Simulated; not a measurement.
```cif
data_structure
_symmetry_space_group_name_H-M 'P 1'
_symmetry_Int_Tables_number 1
_cell_length_a 3.6683
_cell_length_b 3.6683
_cell_length_c 11.6592
_cell_angle_alpha 90.000
_cell_angle_beta 90.000
_cell_angle_gamma 120.000
_cell_volume 135.87
loop_
_atom_site_label
_atom_site_type_symbol
_atom_site_fract_x
_atom_site_fract_y
_atom_site_fract_z
_atom_site_occupancy
Sn1 Sn 0.33333 0.66667 0.62508 1
Sn2 Sn 0.66667 0.33333 0.12508 1
S1 S 0.66667 0.33333 0.75182 1
S2 S 0.33333 0.66667 0.25182 1
S3 S 0.00000 0.00000 0.99811 1
S4 S 0.00000 0.00000 0.49811 1
```

Space group P6₃mc; a structure from a database of computed crystals, not necessarily the ambient phase; started from the database structure prototype, which need not be the ambient phase.

Computed with DFT, PBE-D3(BJ), plane waves, PAW.

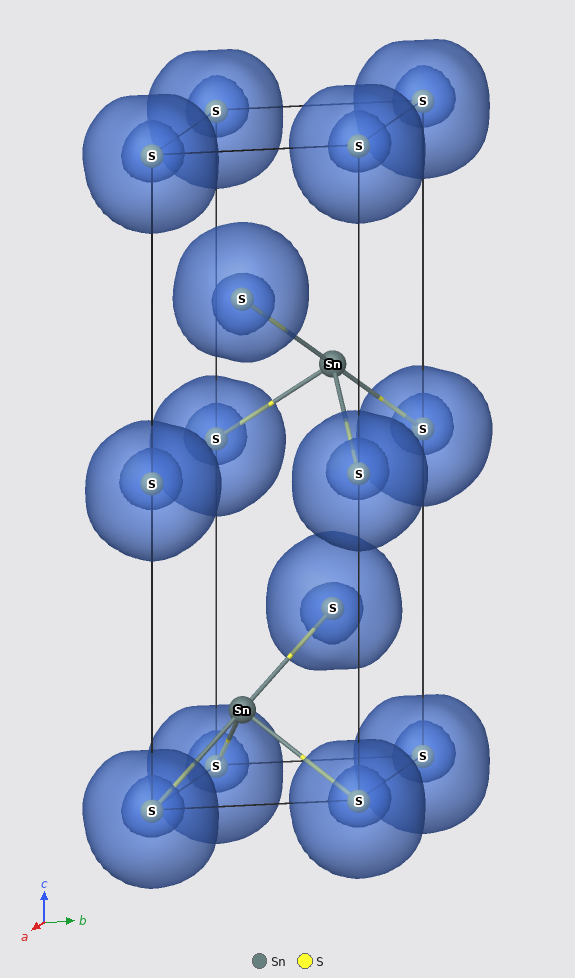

SnS₂. Isosurface of the ELF at 0.7 (blue), seen slightly off an axis. Core shells and regions of very low density are left out. Sticks mark near contacts.

**What do the ELF domains correspond to?**

At this value the surface marks out four regions wrapped around S (the valence shell of each), counted in one cell of 6 atoms. Regions shared between cells count once. Profiles from the grid: Sn–S (2.58 Å): the ELF peaks at about 0.85 in the valence shell of S, 0.8 Å from its nucleus, and is about 0.55 at the midpoint.

Timing: the PBE-D3(BJ) relaxation behind this (6 atoms in its input) took 53 s of wall time on 4 threads of Arm Neoverse N1, with a peak memory of 0.49 GiB. Command: `dft run input.yaml --threads 4 --pin off --max-ram 7372MiB --backend cpu --events-out ev --progress --plain --runs-dir out`. The host was shared, so the time is rough. The program was a development build.
